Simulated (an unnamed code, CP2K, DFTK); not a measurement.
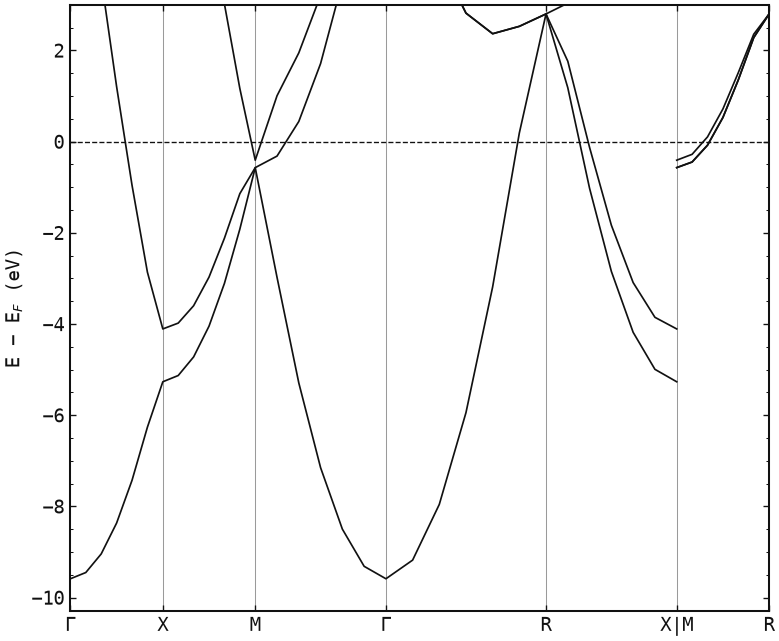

Band structure. Energies are counted from the Fermi level. The path has few k points, so lines between them are rough.

**Which of these calculations gave it?**
A. simple cubic Al, space group Pm-3m, 1 atom in the cell (cubic a = 2.722 Å); LDA
B. TaN, space group P-62m, 6 atoms in the cell (a = 5.196 Å, c = 2.911 Å (hexagonal axes)); PBEsol
C. zincblende BN, space group F-43m, 2 atoms in the primitive cell (cubic a = 3.626 Å); PBEsol

A. A metal: bands cross the Fermi level along this path. A simple cubic lattice: the path Γ–X–M–Γ–R–X|M–R runs through the special points of its Brillouin zone.

Level of theory: LDA, GTH_POTENTIALS Al GTH-PADE-q3; TZVP-MOLOPT-PBE-GTH basis, no spin polarisation, no spin-orbit coupling, 10×10×10 k mesh, Fermi-Dirac smearing of 0.1 eV; code CP2K 2026.2.

The basis of atomic orbitals isn't converged, which shifts gaps and empty levels. The cell was built by a generator and needn't be a form met in nature. Bands are joined in order of energy, so crossings between the computed points show as kinks or gaps.

One program was a development build of the unnamed code.
